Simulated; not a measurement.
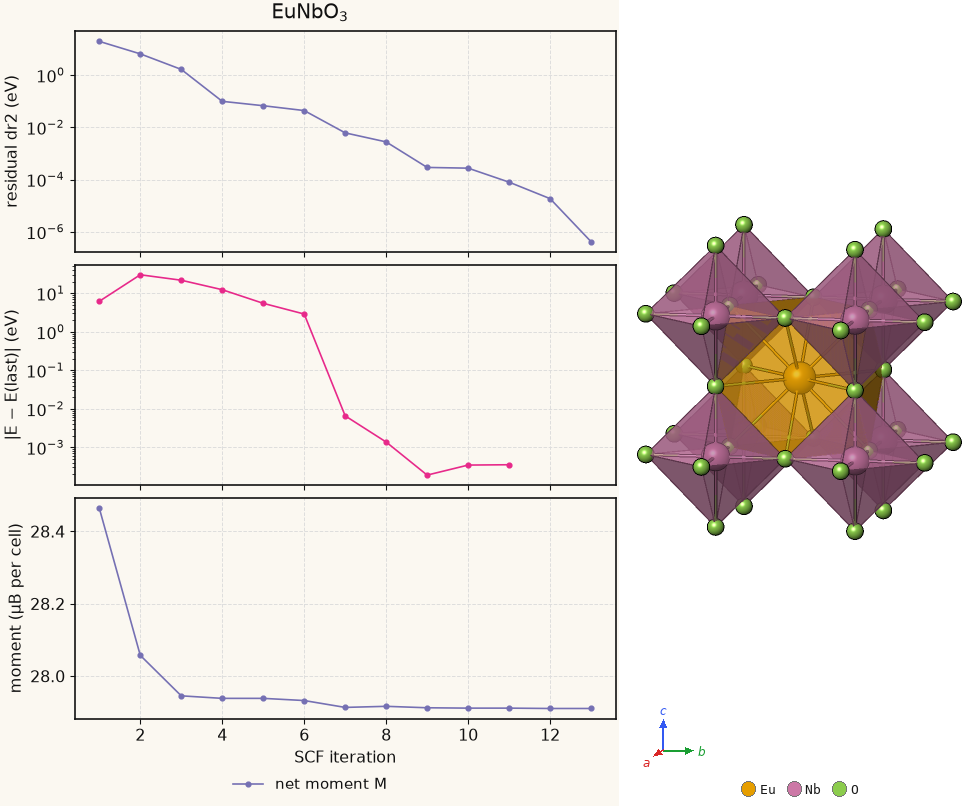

Beside the plot: the structure in its conventional cell.

The plot shows the SCF iterations of a calculation: density residual dr2, distance of the Harris–Foulkes energy from its last value, magnetic moments. Energy differences below 3 × 10⁻⁶ eV aren't drawn. dr2 is the charge part; the magnetisation has a residual of its own.

EuNbO₃ (20 atoms in the cell), run with an electronic-structure code.

```
crystal:
  lattice:
    - [-4.0627445854, 4.0627445854, 4.0627445854]
    - [4.0627445854, -4.0627445854, 4.0627445854]
    - [4.0627445854, 4.0627445854, -4.0627445854]
  atoms:
    - { symbol: Eu, position: [0.5, 0.5, 0.5], spin: 7.56 }
    - { symbol: Eu, position: [0.0, 0.0, 0.5], spin: 7.56 }
    - { symbol: Eu, position: [0.0, 0.5, 0.0], spin: 7.56 }
    - { symbol: Eu, position: [0.5, 0.0, 0.0], spin: 7.56 }
    - { symbol: Nb, position: [0.5, 0.5, 0.0] }
    - { symbol: Nb, position: [0.0, 0.0, 0.0] }
    - { symbol: Nb, position: [0.0, 0.5, 0.5] }
    - { symbol: Nb, position: [0.5, 0.0, 0.5] }
    - { symbol: O, position: [0.5, 0.75, 0.25] }
    - { symbol: O, position: [0.0, 0.25, 0.25] }
    - { symbol: O, position: [0.0, 0.75, 0.75] }
    - { symbol: O, position: [0.5, 0.25, 0.75] }
    - { symbol: O, position: [0.25, 0.5, 0.75] }
    - { symbol: O, position: [0.75, 0.0, 0.75] }
    - { symbol: O, position: [0.75, 0.5, 0.25] }
    - { symbol: O, position: [0.25, 0.0, 0.25] }
    - { symbol: O, position: [0.25, 0.75, 0.5] }
    - { symbol: O, position: [0.75, 0.25, 0.5] }
    - { symbol: O, position: [0.75, 0.75, 0.0] }
    - { symbol: O, position: [0.25, 0.25, 0.0] }
  symmetry: { detect: false }
basis:
  ecutwfc: 420
  xc_grid: 2
kpoints:
  mp_grid: { grid: [4, 4, 4], shift: [0.0, 0.0, 0.0] }
hamiltonian:
  xc: pbe
  hubbard: { sites: [{ species: Eu, l: f, u_eff: 6.0 }] }
scf:
  occupations: { method: gaussian, width: 0.05 }
  lower_state_search: "off"
output:
  forces: true
  eigenvalues: true
  stress: true
magnetization:
  spin_polarized: true
```

Command:
```bash
dft run input.yaml --threads 8 --pin off --max-ram 14336MiB --backend cpu --events-out ev --progress --plain --runs-dir out
```

**How did this run end?**

It did not finish: the time limit cut it off after 13 iterations. The residual is still falling at the last step (down to 4 × 10⁻⁷). The program keeps the magnetisation out of the quasi-Newton mixer until iteration 5 and then restarts the mixer with it.

**What is the residual at the start and at the end?**

It starts near 20 and ends near 4 × 10⁻⁷ eV.

**How do the moments develop?**

The net moment goes from 28.5 to 27.9 μB per cell, though in an unconverged run this needn't be final.

The run behind this (20 atoms in its input) was stopped at its time limit after 46 s of wall time on 8 threads of Arm Neoverse V2, with a peak memory of 3.2 GiB. The host was shared, and the program was a development build.
